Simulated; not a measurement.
# TaN: what the fields show

Input

```
crystal:
  lattice:
    - [2.8040273825, 0.0, 0.0]
    - [-1.4020136913, 2.4283589462, 0.0]
    - [0.0, 0.0, 2.9625032535]
  atoms:
    - { symbol: Ta, position: [0.3333333333, 0.6666666667, 0.5] }
    - { symbol: "N", position: [0.0, 0.0, 0.0] }
basis:
  ecutwfc: 500
kpoints:
  mp_grid: { grid: [24, 24, 18] }
hamiltonian:
  xc: r2scan
scf:
  occupations: { method: gaussian, width: 0.1 }
output:
  forces: true
  stress: true
  eigenvalues: true
  write_density: true
  write_potential: true
  elf: true
  volumetric_format: npy
relax:
  adjacent_minimum: "off"
  f_tol: 0.008
  max_steps: 40
  cell: { stress_tol: 0.015, fix: [a, b, gamma] }
```

Launched as:

```sh
dft run input.yaml --threads 1 --pin off --max-ram 2560MiB --backend cpu --events-out ev --progress --plain --runs-dir out
```

Below, planes, directions and counts refer to the conventional cell (a = 2.80 Å, b = 2.80 Å, c = 2.94 Å, α = 90.00°, β = 90.00°, γ = 120.00°).

The fields are those of the run's last geometry, not of the input's.

Space group P-6m2; changed on purpose from its base cell (biaxial strain in the a-b plane, c and atoms relaxed: -4.5 %); computed pressure about 30 GPa in this cell.

Method: DFT r2SCAN, scalar-relativistic, plane waves, PAW.

The density is the valence pseudo-density of a PAW calculation; it isn't the true density close to the nuclei.

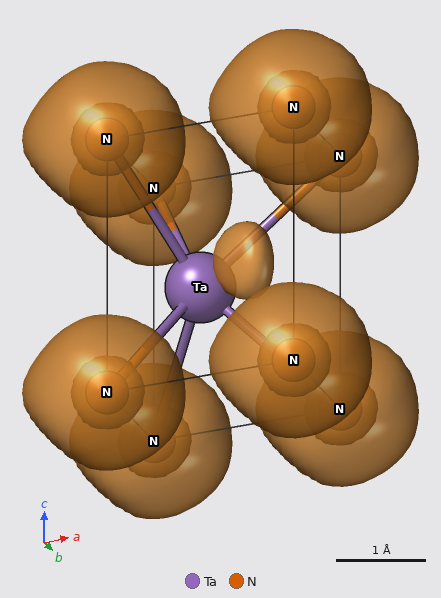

Figure 1. Isosurface of the ELF at 0.65 (orange), seen at an oblique angle. Core shells and regions of very low density are left out. Sticks mark near contacts.

What do the ELF domains correspond to?

The ELF exceeds this value in one region wrapped around N (its valence shell) and one pocket between the atoms, centred on no nucleus (multi-centre or interstitial), counted in one cell of 2 atoms. Any copies at cell faces, edges or corners count once. Along the contacts the grid gives the following. Ta–N (2.19 Å): the ELF peaks at about 0.80 in the valence shell of N, 0.7 Å from its nucleus, and is about 0.20 at the midpoint: no localised pair shows between them. Ta–Ta (2.80 Å): the ELF is about 0.30 at the midpoint.

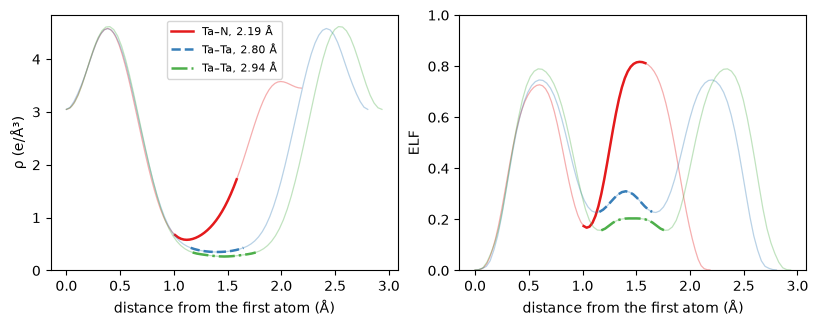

Figure 2. Valence pseudo-density and electron localisation function along straight lines between neighbouring atoms. Thin, pale parts lie inside the atomic spheres.

What can be read from the curves?

Ta–N (2.19 Å): the density is about 0.59 e/Å³ at the midpoint; the ELF peaks at about 0.80 in the valence shell of N, 0.7 Å from its nucleus, and is about 0.20 at the midpoint; no shared electron pair shows on this line.
Ta–Ta (2.80 Å): ρ is about 0.35 e/Å³ halfway; the ELF is about 0.30 at the midpoint.
Ta–Ta (2.94 Å): ρ at the midpoint is about 0.26 e/Å³; the ELF is about 0.20 at the midpoint: no shared electron pair shows on this line.

Does the calculation give a band gap?

It has no gap at the Fermi level in this calculation; for some compounds with open d or f shells that is a failure of the functional, or of the magnetic order tried, and not a property.

The r2SCAN cell relaxation behind this (2 atoms in its input) took 5.6 min of wall time on one thread of Intel Xeon at 2.5 GHz (Skylake/Cascade Lake), with a peak memory of 0.65 GiB. The host was shared, so the time is rough. The program was a development build.
